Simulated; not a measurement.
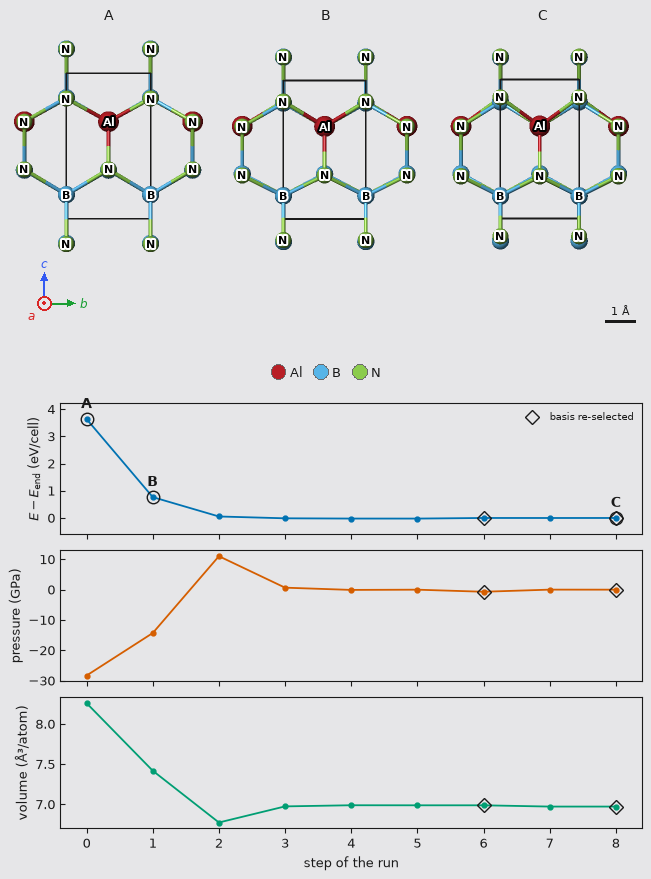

Frames of a relaxation of a crystal of AlB3N4 (a generated structure, set up in Pm) (coarse preliminary run), marked on the history of the run. A ball-and-stick model of the cell of the calculation, seen along the a axis.

Case: Ga → B on all its sites, cell and atoms relaxed.

Level of theory: DFT PBEsol, scalar-relativistic, plane waves, PAW. Set-up: plane-wave cutoff 420 eV; k-point mesh 4 × 8 × 4; occupations gaussian; smearing width 0.1 eV; no spin polarisation; cell and atoms relaxed; force threshold 0.05 eV/Å; at most 60 steps.

Q: What happens along the run?

A: Over 6 accepted moves (8 points after the start) the energy falls by 3.636 eV per cell of the calculation. The largest force component goes from 6.7 to 0.0061 eV/Å. The pressure goes from −28.28 to 0.01 GPa. The SCF was repeated twice at an unchanged geometry on a basis and grid sized afresh for the cell, which shifted the energy by 22.4 meV per cell of the calculation at most. The atom that moves furthest relative to the cell is an N atom (0.24 Å along [1 0 2]). Largest moves by element: N 0.24 Å, B 0.07 Å, Al 0.01 Å. Cell: a 4.653 → 4.402 Å (−5.4 %), b 2.864 → 2.679 Å (−6.5 %), c 4.958 → 4.729 Å (−4.6 %), β 90.0° → 89.7°. Volume −15.6 %. Some distances before and after: B–N 1.772 → 1.499 Å, B–N 1.775 → 1.521 Å, B–N 1.766 → 1.581 Å, B–N 1.762 → 1.603 Å. Among the angles between lasting bonds that change: N–Al–N 112.4° → 98.2°, Al–N–Al 112.4° → 98.2°, B–N–B 107.2° → 118.5°. The space group stays Pm (No. 6). Energy changes below include the shifts from bases selected anew. From step 0 to 1: N atoms move most (0.13 Å), volume −10.2 %, energy −2.869 eV per cell of the calculation. From step 1 to 8: an N atom moves most (0.12 Å), volume −6.0 %, energy −0.767 eV per cell of the calculation.

```tsv
step	E − E(0), meV/atom	largest force component, eV/Å	pressure, GPa	volume, Å³/atom	note
0	0.00	6.7475	-28.28	8.259	
1	-358.62	3.2938	-14.27	7.418	
2	-447.60	0.7405	11.04	6.774	
3	-456.03	0.6922	0.67	6.975	
4	-457.18	0.1468	-0.07	6.989	
5	-457.25	0.0206	0.00	6.988	
6	-454.46	0.0210	-0.68	6.988	same geometry, new basis
7	-454.58	0.0063	0.02	6.972	
8	-454.48	0.0061	0.01	6.972	same geometry, new basis
```

Timing: the PBEsol cell relaxation behind this (8 atoms in its input) needed 14 s on 2 threads of AMD EPYC 9R45 (Zen 5), with a peak memory of 0.48 GiB. Launch command: `dft run input.yaml --threads 2 --pin off --max-ram 5120MiB --backend cpu --events-out ev --progress --plain --runs-dir out`. The host was shared, and the program was a development build.
